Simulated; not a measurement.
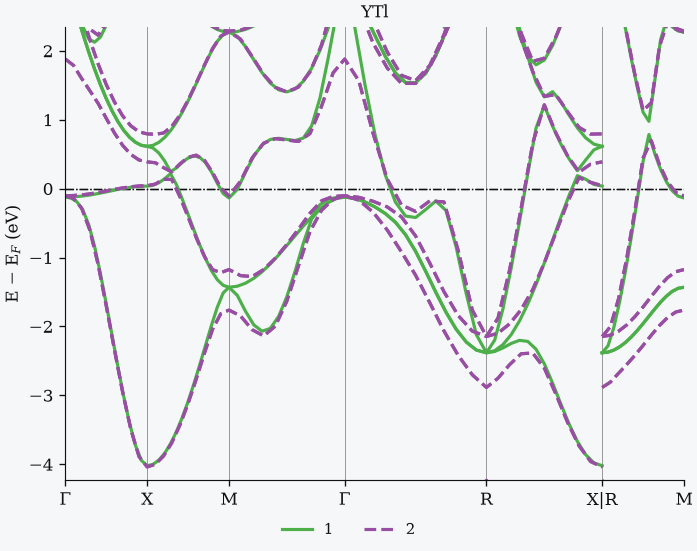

Band structures of YTl, space group Pm-3m, 2 atoms in the cell, by two methods on the same cell. Each is counted from its own Fermi level.

Which curve is which? The methods: PBE, PBE+SOC.

1 is PBE; 2 is PBE+SOC. PBE gives a metal and PBE+SOC gives a metal. Spin-orbit coupling splits levels that are degenerate without it.

Settings. PBE: DFT PBE, scalar-relativistic, plane waves, PAW, no spin polarisation, 12×12×12 k mesh, 420 eV cutoff. PBE+SOC: DFT PBE, spin-orbit coupling, plane waves, PAW, 12×12×12 k mesh, 420 eV cutoff.

Run times: of two timed runs behind this (inputs of 2 atoms), the shorter took 20 s of wall time and the longer 45 s, on one thread of Arm Neoverse V1. The hosts were shared, and the program was a development build.
